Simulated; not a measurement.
# Single-point calculation of TaN (part 2 of 2)

Continued. System: TaN (P-6m2, 2 atoms in the cell). Method: DFT LDA+U, scalar-relativistic, plane waves, PAW, Ueff = 7 eV on Ta atom 1 d, spin-polarised; cutoff 420 eV, 7×7×7 k-mesh, Gaussian smearing of 0.05 eV, collinear spins. The structure derives from an entry of the Crystallography Open Database. It belongs to a series of runs on one base structure; here: ferromagnetic start, free, natural orbitals of the symmetric run filled by rank.

Geometry of the input (Å; fractional positions):
```
2.9380  0.0000  0.0000
-1.4690  2.5444  0.0000
0.0000  0.0000  2.8830
Ta 0.3333  0.6667  0.5000
N  0.0000  0.0000  0.0000
```

**Output, continued**
```
SCF iter   1: F=—  HF=-10048.662272 eV  |F-HF|=—  |Δ(HF+E_count)|=         —  Δρ=8.46e-2 (↑8.46e-2 ↓7.17e-2)  dr2=2.33e0  dr2_m=6.69e-1  M=1.461 μB ∫|m|=1.465 μB  β_m=0.30  ethr=3.10e-3  ⟨swp⟩=6.1  Hψ=8920  notcnv=0
preconditioner: auto → none  [insulator: Δε(μ)=0.057 eV  Ē_g=13.260 eV  σ=0.050 eV  W_gap=0.52  n_scr=8 (ndim 8)  ℏωp=25.3 eV  f_vac=0.000  D(μ)=0.55/eV (n_scr^D=0)  ε∞_Penn≈4.6]
SCF iter   2: F=—  HF=-10048.215874 eV  |F-HF|=—  |Δ(HF+E_count)|=   4.46e-1  Δρ=4.91e-2 (↑4.91e-2 ↓4.77e-2)  dr2=1.64e-1  dr2_m=3.55e-1  M=1.258 μB ∫|m|=1.316 μB  β_m=0.30  ethr=3.10e-3  ⟨swp⟩=2.5  Hψ=3969  notcnv=0  defer=93
SCF iter   3: F=—  HF=-10048.262530 eV  |F-HF|=—  |Δ(HF+E_count)|=   4.67e-2  Δρ=3.49e-2 (↑3.49e-2 ↓3.30e-2)  dr2=6.96e-2  dr2_m=1.81e-1  M=1.255 μB ∫|m|=1.311 μB  β_m=0.30  ethr=9.13e-4  ⟨swp⟩=1.9  Hψ=2427  notcnv=0  defer=95
SCF iter   4: F=—  HF=-10048.289789 eV  |F-HF|=—  |Δ(HF+E_count)|=   2.73e-2  Δρ=2.28e-2 (↑2.28e-2 ↓2.18e-2)  dr2=3.04e-3  dr2_m=9.71e-2  M=1.191 μB ∫|m|=1.268 μB  β_m=0.30  ethr=3.86e-4  ⟨swp⟩=2.9  Hψ=2816  notcnv=0  defer=96
SCF iter   5: F=—  HF=-10048.305095 eV  |F-HF|=—  |Δ(HF+E_count)|=   1.53e-2  Δρ=1.57e-2 (↑1.57e-2 ↓1.54e-2)  dr2=1.10e-3  dr2_m=4.75e-2  M=1.211 μB ∫|m|=1.281 μB  β_m=0.30  ethr=1.69e-5  ⟨swp⟩=2.1  Hψ=2916  notcnv=0  defer=96
SCF iter   6: F=—  HF=-10048.312806 eV  |F-HF|=—  |Δ(HF+E_count)|=   7.71e-3  Δρ=1.12e-2 (↑1.11e-2 ↓1.12e-2)  dr2=4.63e-5  dr2_m=2.46e-2  M=1.198 μB ∫|m|=1.274 μB  β_m=0.30  ethr=6.09e-6  ⟨swp⟩=2.2  Hψ=2609  notcnv=0  defer=96
SCF iter   7: F=—  HF=-10048.316885 eV  |F-HF|=—  |Δ(HF+E_count)|=   4.08e-3  Δρ=7.99e-3 (↑7.93e-3 ↓7.99e-3)  dr2=5.59e-6  dr2_m=1.25e-2  M=1.196 μB ∫|m|=1.273 μB  β_m=0.30  ethr=2.57e-7  ⟨swp⟩=2.0  Hψ=2942  notcnv=0  defer=96
Mixer restart at iter 7: flushing history
spin-set hold released at iteration 7 (site moments contracting): the magnetisation degrees of freedom join the quasi-Newton model from the next iteration; the mixer history was flushed
SCF iter   8: F=—  HF=-10048.318982 eV  |F-HF|=—  |Δ(HF+E_count)|=   2.10e-3  Δρ=5.72e-3 (↑5.69e-3 ↓5.72e-3)  dr2=7.13e-6  dr2_m=6.42e-3  M=1.192 μB ∫|m|=1.271 μB  β_m=0.65  ethr=3.11e-8  ⟨swp⟩=3.2  Hψ=3373  notcnv=0  defer=96
SCF iter   9: F=—  HF=-10048.321198 eV  |F-HF|=—  |Δ(HF+E_count)|=   2.22e-3  Δρ=1.85e-4 (↑1.22e-4 ↓1.85e-4)  dr2=1.29e-5  dr2_m=1.86e-6  M=1.185 μB ∫|m|=1.267 μB  β_m=0.63  ethr=3.11e-8  ⟨swp⟩=3.1  Hψ=3918  notcnv=0  defer=96
SCF iter  10: F=—  HF=-10048.321202 eV  |F-HF|=—  |Δ(HF+E_count)|=   3.74e-6  Δρ=2.35e-4 (↑2.35e-4 ↓1.57e-4)  dr2=2.28e-5  dr2_m=3.09e-6  M=1.182 μB ∫|m|=1.266 μB  β_m=0.48  ethr=3.11e-8  ⟨swp⟩=2.5  Hψ=2578  notcnv=0  defer=96
SCF iter  11: F=—  HF=-10048.321197 eV  |F-HF|=—  |Δ(HF+E_count)|=   4.56e-6  Δρ=8.18e-5 (↑8.18e-5 ↓7.46e-5)  dr2=2.51e-7  dr2_m=1.09e-6  M=1.182 μB ∫|m|=1.266 μB  β_m=0.48  ethr=3.11e-8  ⟨swp⟩=2.0  Hψ=2342  notcnv=0  defer=96
Mixer restart at iter 11: flushing history
SCF iter  12: F=—  HF=-10048.321887 eV  |F-HF|=—  |Δ(HF+E_count)|=         —  Δρ=8.78e-5 (↑8.78e-5 ↓8.45e-5)  dr2=3.32e-7  dr2_m=1.30e-6  M=1.182 μB ∫|m|=1.266 μB  β_m=0.48  ethr=1.40e-9  ⟨swp⟩=2.1  Hψ=2098  notcnv=0  defer=96
SCF iter  13: F=—  HF=-10049.580803 eV  |F-HF|=—  |Δ(HF+E_count)|=    1.26e0  Δρ=2.37e-2 (↑2.37e-2 ↓2.01e-2)  dr2=1.57e-1  dr2_m=6.28e-2  M=0.622 μB ∫|m|=0.864 μB  β_m=0.05  ethr=1.40e-9  ⟨swp⟩=6.2  Hψ=6447  notcnv=0  defer=96
SCF iter  14: F=—  HF=-10049.672039 eV  |F-HF|=—  |Δ(HF+E_count)|=   9.12e-2  Δρ=2.39e-2 (↑2.39e-2 ↓2.03e-2)  dr2=1.34e-1  dr2_m=6.85e-2  M=0.569 μB ∫|m|=0.822 μB  β_m=0.02  ethr=1.40e-9  ⟨swp⟩=4.2  Hψ=5510  notcnv=0  defer=90
SCF iter  15: F=—  HF=-10049.702527 eV  |F-HF|=—  |Δ(HF+E_count)|=   3.05e-2  Δρ=2.28e-2 (↑2.28e-2 ↓1.96e-2)  dr2=1.13e-1  dr2_m=6.52e-2  M=0.538 μB ∫|m|=0.794 μB  β_m=0.02  ethr=1.40e-9  ⟨swp⟩=4.1  Hψ=4649  notcnv=0  defer=90
SCF iter  16: F=—  HF=-10049.812917 eV  |F-HF|=—  |Δ(HF+E_count)|=   1.10e-1  Δρ=2.02e-2 (↑2.02e-2 ↓1.67e-2)  dr2=3.17e-2  dr2_m=5.84e-2  M=0.523 μB ∫|m|=0.763 μB  β_m=0.14  ethr=1.40e-9  ⟨swp⟩=6.4  Hψ=6809  notcnv=0  defer=90
SCF iter  17: F=—  HF=-10050.250196 eV  |F-HF|=—  |Δ(HF+E_count)|=   4.37e-1  Δρ=2.02e-2 (↑2.02e-2 ↓1.66e-2)  dr2=2.30e-2  dr2_m=5.85e-2  M=0.448 μB ∫|m|=0.693 μB  β_m=0.66  ethr=1.40e-9  ⟨swp⟩=5.7  Hψ=6882  notcnv=0  defer=99
SCF iter  18: F=—  HF=-10051.059006 eV  |F-HF|=—  |Δ(HF+E_count)|=   8.09e-1  Δρ=1.89e-2 (↑1.89e-2 ↓1.76e-2)  dr2=3.05e-2  dr2_m=5.75e-2  M=0.073 μB ∫|m|=0.347 μB  β_m=0.83  ethr=1.40e-9  ⟨swp⟩=6.4  Hψ=7133  notcnv=0  defer=108
SCF iter  19: F=—  HF=-10051.271304 eV  |F-HF|=—  |Δ(HF+E_count)|=   2.12e-1  Δρ=9.93e-3 (↑9.14e-3 ↓9.93e-3)  dr2=1.95e-2  dr2_m=1.37e-2  M=0.023 μB ∫|m|=0.205 μB  β_m=0.92  ethr=1.40e-9  ⟨swp⟩=5.3  Hψ=6982  notcnv=0  defer=120
SCF iter  20: F=—  HF=-10051.322925 eV  |F-HF|=—  |Δ(HF+E_count)|=   5.16e-2  Δρ=3.61e-3 (↑3.10e-3 ↓3.61e-3)  dr2=3.83e-3  dr2_m=1.42e-3  M=0.009 μB ∫|m|=0.117 μB  β_m=0.96  ethr=1.40e-9  ⟨swp⟩=6.1  Hψ=6860  notcnv=0  defer=122
SCF iter  21: F=—  HF=-10051.331835 eV  |F-HF|=—  |Δ(HF+E_count)|=   8.91e-3  Δρ=1.28e-3 (↑1.26e-3 ↓1.28e-3)  dr2=4.31e-4  dr2_m=2.05e-4  M=0.000 μB ∫|m|=0.074 μB  β_m=0.98  ethr=1.40e-9  ⟨swp⟩=4.9  Hψ=6264  notcnv=0  defer=121
SCF iter  22: F=—  HF=-10051.334933 eV  |F-HF|=—  |Δ(HF+E_count)|=   3.10e-3  Δρ=6.87e-4 (↑6.07e-4 ↓6.87e-4)  dr2=1.31e-4  dr2_m=5.33e-5  M=0.000 μB ∫|m|=0.045 μB  β_m=0.99  ethr=1.40e-9  ⟨swp⟩=5.0  Hψ=5302  notcnv=0  defer=122
SCF iter  23: F=—  HF=-10051.335587 eV  |F-HF|=—  |Δ(HF+E_count)|=   6.54e-4  Δρ=4.12e-4 (↑4.12e-4 ↓3.36e-4)  dr2=2.59e-5  dr2_m=2.14e-5  M=0.000 μB ∫|m|=0.032 μB  β_m=0.99  ethr=1.40e-9  ⟨swp⟩=4.0  Hψ=4511  notcnv=0  defer=122
SCF iter  24: F=—  HF=-10051.335745 eV  |F-HF|=—  |Δ(HF+E_count)|=   1.58e-4  Δρ=1.89e-4 (↑1.26e-4 ↓1.89e-4)  dr2=7.15e-6  dr2_m=3.45e-6  M=-0.000 μB ∫|m|=0.027 μB  β_m=1.00  ethr=1.40e-9  ⟨swp⟩=3.7  Hψ=4113  notcnv=0  defer=122
SCF iter  25: F=—  HF=-10051.335808 eV  |F-HF|=—  |Δ(HF+E_count)|=   6.29e-5  Δρ=9.41e-5 (↑7.47e-5 ↓9.41e-5)  dr2=2.04e-6  dr2_m=9.91e-7  M=-0.000 μB ∫|m|=0.023 μB  β_m=1.00  ethr=1.40e-9  ⟨swp⟩=3.6  Hψ=3969  notcnv=0  defer=122
SCF iter  26: F=—  HF=-10051.335830 eV  |F-HF|=—  |Δ(HF+E_count)|=   2.27e-5  Δρ=8.41e-5 (↑3.34e-5 ↓8.41e-5)  dr2=2.52e-6  dr2_m=3.08e-7  M=-0.000 μB ∫|m|=0.020 μB  β_m=1.00  ethr=1.40e-9  ⟨swp⟩=3.1  Hψ=3394  notcnv=0  defer=122
SCF iter  27: F=—  HF=-10051.335837 eV  |F-HF|=—  |Δ(HF+E_count)|=   6.80e-6  Δρ=1.01e-4 (↑1.01e-4 ↓9.94e-5)  dr2=9.41e-6  dr2_m=4.16e-8  M=-0.000 μB ∫|m|=0.019 μB  β_m=0.74  ethr=1.40e-9  ⟨swp⟩=3.0  Hψ=3403  notcnv=0  defer=121  recentre
SCF iter  28: F=—  HF=-10051.335836 eV  |F-HF|=—  |Δ(HF+E_count)|=   1.20e-6  Δρ=2.07e-5 (↑1.21e-5 ↓2.07e-5)  dr2=1.50e-7  dr2_m=1.71e-8  M=-0.000 μB ∫|m|=0.018 μB  β_m=0.82  ethr=1.40e-9  ⟨swp⟩=3.1  Hψ=3280  notcnv=0  defer=121
iter 29 did not close the SCF: its close was put off for a magnetic moment that had not settled (scf_convergence_deferred on its scf_iter line)
SCF iter  29: F=-10051.335836 eV  HF=-10051.335836 eV  |F-HF|=3.49e-8  |Δ(HF+E_count)|=   5.47e-7  Δρ=6.40e-6 (↑5.98e-6 ↓6.40e-6)  dr2=7.57e-9  dr2_m=4.95e-9  M=-0.000 μB ∫|m|=0.018 μB  β_m=0.91  ethr=5.56e-10  ⟨swp⟩=13.6  Hψ=11855  notcnv=0
iter 30 did not close the SCF: its close was put off for a magnetic moment that had not settled (scf_convergence_deferred on its scf_iter line)
SCF iter  30: F=-10051.335836 eV  HF=-10051.335836 eV  |F-HF|=3.92e-9  |Δ(HF+E_count)|=   1.04e-7  Δρ=4.61e-6 (↑3.21e-6 ↓4.61e-6)  dr2=5.31e-9  dr2_m=1.93e-9  M=0.000 μB ∫|m|=0.017 μB  β_m=0.95  ethr=4.20e-11  ⟨swp⟩=5.7  Hψ=9342  notcnv=0
iter 31 did not close the SCF: its close was put off for a magnetic moment that had not settled (scf_convergence_deferred on its scf_iter line)
SCF iter  31: F=-10051.335837 eV  HF=-10051.335837 eV  |F-HF|=1.05e-9  |Δ(HF+E_count)|=   1.91e-8  Δρ=1.54e-6 (↑9.84e-7 ↓1.54e-6)  dr2=5.23e-10  dr2_m=1.73e-10  M=0.000 μB ∫|m|=0.017 μB  β_m=0.98  ethr=2.95e-11  ⟨swp⟩=5.5  Hψ=9039  notcnv=0
iter 32 did not close the SCF: its close was put off for a magnetic moment that had not settled (scf_convergence_deferred on its scf_iter line)
SCF iter  32: F=-10051.335837 eV  HF=-10051.335837 eV  |F-HF|=1.64e-11  |Δ(HF+E_count)|=   3.05e-9  Δρ=7.40e-7 (↑7.18e-7 ↓7.40e-7)  dr2=2.70e-10  dr2_m=3.16e-11  M=0.000 μB ∫|m|=0.017 μB  β_m=0.98  ethr=2.91e-12  ⟨swp⟩=4.8  Hψ=8574  notcnv=0
SCF iter  33: F=-10051.335837 eV  HF=-10051.335837 eV  |F-HF|=3.64e-12  |Δ(HF+E_count)|=  3.06e-10  Δρ=3.90e-7 (↑3.90e-7 ↓3.35e-7)  dr2=5.80e-11  dr2_m=9.52e-12  M=-0.000 μB ∫|m|=0.017 μB  ethr=1.50e-12  ⟨swp⟩=4.4  Hψ=8091  notcnv=0
WARN: hamiltonian.hubbard: on 2 of 2 specified blocks the occupation matrix of this SCF's result fails the test of the specified filling. At site 0 ↑ (sites count from 0 in the list of atoms of the cell that this SCF solves) the least filled combination of the orbitals specified full has occupation 0.416, and the fullest combination of the orbitals specified empty has occupation 0.403; the filling counts as kept where the first is at least 0.75 and exceeds the second by more than 0.25. The same holds at site 0 ↓. The state of this SCF's result may not hold the specified filling, though these bounds can also misjudge a state that does. This warning does not say which state is lower in energy, or whether the specified filling is a self-consistent state at all; see hamiltonian.hubbard.sites[].starting_ns, Limitations, and scf.initial_density.shell_occupations in the input reference
SCF 1 converged in 33 iterations: F = -10051.335837 eV  dr2 = 5.80e-11
  greatest PAW one-centre occupation: 1.000 electrons in one spin orbital (limit 2), on the Ta atom at site 0 (counted from 0), in its partial waves of l = 0
SCF converged after 33 iterations
Magnetization: -0.0000 μB (9.0000 up, 9.0000 down)
Absolute magnetization: 0.0181 μB (∫|ρ↑−ρ↓|, with the PAW one-centre terms)
Spin contamination: 0.0044 ħ² per cell (⟨S²⟩ above its minimum at these occupations)
Per-site moments (μB) at R_I (Å): [(-6.456729375076426e-7, 0.9182373180157438), (-1.4030725918795105e-6, 0.9182373180157438)]
Free energy (F): -10051.335837 eV
Harris-Foulkes:  -10051.335837 eV  (|F-HF|=3.64e-12)
Internal energy: -10051.335718 eV  (E = F + TS)
E sigma→0 (E₀):  -10051.335777 eV
Entropy (-TS):   -0.000119 eV (-0.059 meV/atom)
Fermi energy:    20.300375 eV
--- Per-component energies (eV) ---
  E_band       = -55.416774
  E_kinetic    = 499.568307
  E_local      = -609.367316  (includes V_loc(G=0)·N_el)
  E_nonlocal   = 66.527689
  E_hartree    = 202.929455
  E_xc         = -277.883382
  E_vxc        = -282.101311  (∫ρ·V_xc dr)
  E_hubbard    = 7.742114  (on-site DFT+U / exact-exchange correction)
  E_vhub       = 2.624477  (the Hubbard potential's part of the band-sum identity)
  E_paw        = -8267.169434  (= ΣΔE_a)
  E_vpaw       = -138.527731  (= ΣTr[D̂ρ^β])
  E_aug_tail   = 0.000192  (compensation charges beyond the density's cutoff)
  E_ewald      = -1674.022290
  E_core_change = 0.338947  (= ΣΔE_core)
  E_smearing   = -0.000119  (= −TS)
  E_closure    = 0.000000  (closes the sum)
  Σ components = -10051.335837   (vs F -10051.335837, Δ=0.00e0)
--- Specified on-site occupations, and those of the state reported ---
  electrons in the specified blocks: 2.1000 specified, 3.6742 found
  site 0 (l=d) ↑: largest change of an orbital's occupation 0.5537; electrons 2.0000 specified, 1.8371 found; spectral distance 0.8703
  site 0 (l=d) ↓: largest change of an orbital's occupation 0.5022; electrons 0.1000 specified, 1.8371 found; spectral distance 0.8122
--- Forces (eV/Å), atoms counted from 1 ---
  atom   1  Ta     0.00000000     0.00036987     0.00000000
  atom   2  N     -0.00000000    -0.00037448     0.00000000
  max |Σ_I F_I| component: 4.61e-6 eV/Å
--- Stress (GPa, compression-positive) ---
       -2.279150       0.000000       0.000000
        0.000000      -2.263865       0.000000
        0.000000       0.000000      -8.511378
  P = ⅓ Tr σ = -4.3515 GPa (-43.515 kbar)
--- Band table (eV; the first three rows and the last of 128) ---
  k-point 0 ↑: bands = ["-48.8393", "-15.1065", "-14.9136", "-14.9113", "2.5987", "15.4297", "15.7358", "15.7790", "17.3295", "22.2854", "23.8148", "23.8761", "25.3764", "25.3784"]
  k-point 1 ↑: bands = ["-48.8302", "-15.2891", "-14.8985", "-14.8962", "3.0178", "14.4384", "15.9191", "15.9582", "18.0967", "22.5827", "22.6365", "22.9722", "25.8457", "25.8596"]
  k-point 2 ↑: bands = ["-48.8111", "-15.6788", "-14.8648", "-14.8625", "4.0683", "12.4871", "16.3743", "16.3997", "20.0531", "21.0759", "21.1465", "24.4908", "25.3780", "25.3891"]
  k-point 63 ↓: bands = ["-48.7237", "-15.7483", "-15.5896", "-15.1039", "5.2811", "13.0674", "13.9790", "15.8098", "18.8572", "24.0941", "24.6833", "25.2976", "27.5227", "30.2208"]
Occupation matrices written to [file]
--- Löwdin populations: 2 sites ---
  site symbol       q [e]    m [muB]
     0     Ta     12.1530     0.0000
     1      N      5.7523    -0.0000
  spilling = 0.005262 (of n_electrons = 18.000000)
--- Occupation matrices: 1 shell (run DFT+U table (all-electron-ortho-atomic); ε = 5.13e-4) ---
  Ta0 d_5D: site group D3h (-6m2)
  Ta0 d_5D up     Tr n = 1.8371  λ = 0.248 0.248 0.403 0.416 0.522  [2× xz 0.50 E''(1.00) | x2-y2 1.00 E'(1.00) | xy 1.00 E'(1.00) | z2 1.00 A1'(1.00)]
  Ta0 d_5D dn     Tr n = 1.8371  λ = 0.248 0.248 0.402 0.416 0.522  [2× xz 0.50 E''(1.00) | xy 1.00 E'(1.00) | x2-y2 1.00 E'(1.00) | z2 1.00 A1'(1.00)]
  specified occupation → Ta0 d_5D up: matrix, ‖Δ‖_F = 0.8704, Tr Δ = +0.1629, displaced = 0.9201, d_λ = 0.8703; orbital distance = 0.0255
  specified occupation → Ta0 d_5D dn: matrix, ‖Δ‖_F = 0.8122, Tr Δ = -1.7371, displaced = 0.8686, d_λ = 0.8122; orbital distance = 0.0000
  Tr n, λ and their labels are of the run-group-symmetrised matrices; stabiliser: 4 of 24 elements of G0×{1,Θ} (closed), max defect 5.9e-16 at τ = 1.1e-4
```

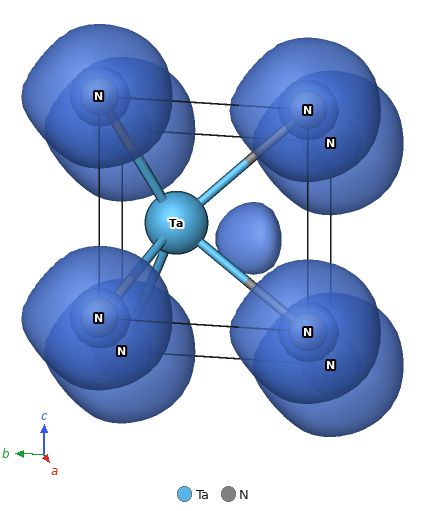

*Isosurface of the electron localisation function at 0.6 (blue), seen at an oblique angle. Only the valence region is drawn (cores and ρ < 0.01 e/Å³ removed). Sticks mark near contacts. The outline is the cell set on symmetry axes.*

Along the contacts the grid gives the following. Ta–N (2.23 Å): the ELF is about 0.20 at the midpoint. Ta–Ta (2.88 Å): the ELF is about 0.30 at the midpoint. In a PAW calculation such maps are meaningful between the atoms, not at the nuclei.

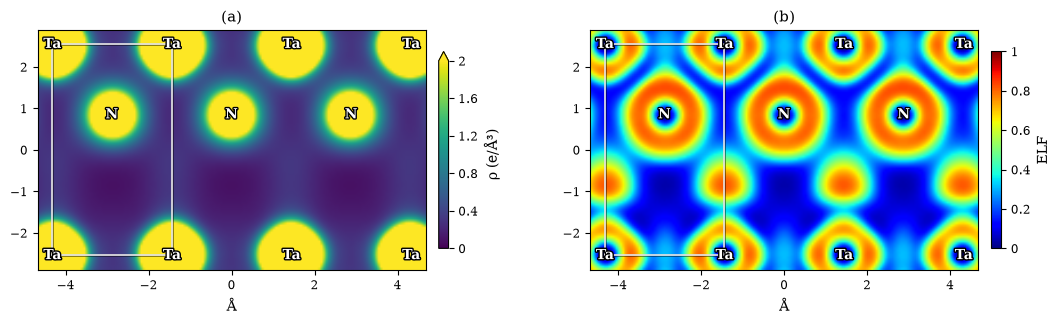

*(a) valence electron density; (b) electron localisation function on the (110) plane of the conventional cell.*

The section cuts through Ta and N sites. Ta–N (2.23 Å): ρ at the midpoint is about 0.53 e/Å³; the ELF is about 0.20 at the midpoint. Ta–Ta (2.88 Å): ρ at the midpoint is about 0.31 e/Å³; the ELF is about 0.30 at the midpoint. Away from the nuclei the density in this plane falls to 0.09 e/Å³ at its lowest. The strong features right at Ta lie inside the PAW spheres (semicore, d or f shells) and say nothing about bonding.

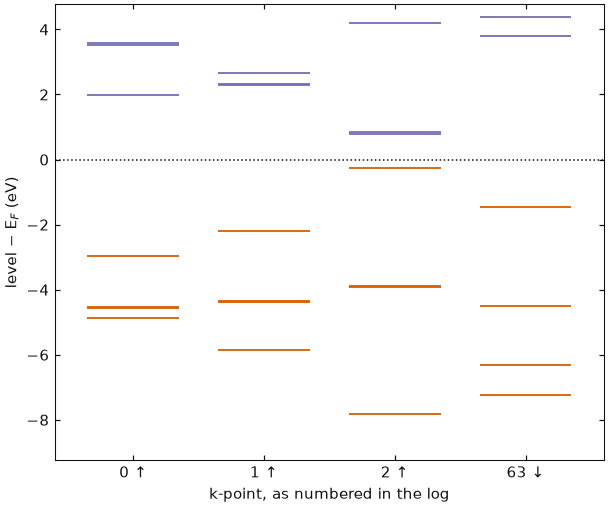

*Kohn–Sham levels near the Fermi level (dotted) at the few k-points that the log prints; levels within 0.02 eV of each other stand side by side.*

Among these points the highest filled and lowest empty levels are 1.02 eV apart; the gap on the full mesh, 0.10 eV, has an edge at a point that isn't printed.

Cost: the run behind this (2 atoms in its input) took 12 s (wall time) on 2 threads of Intel Xeon Platinum 8488C (Sapphire Rapids), with a peak memory of 0.35 GiB. Command: `dft run input.yaml --threads 2 --pin off --max-ram 3072MiB --backend cpu --events-out ev --progress --plain --runs-dir out`. The host was shared, and the program was a development build.
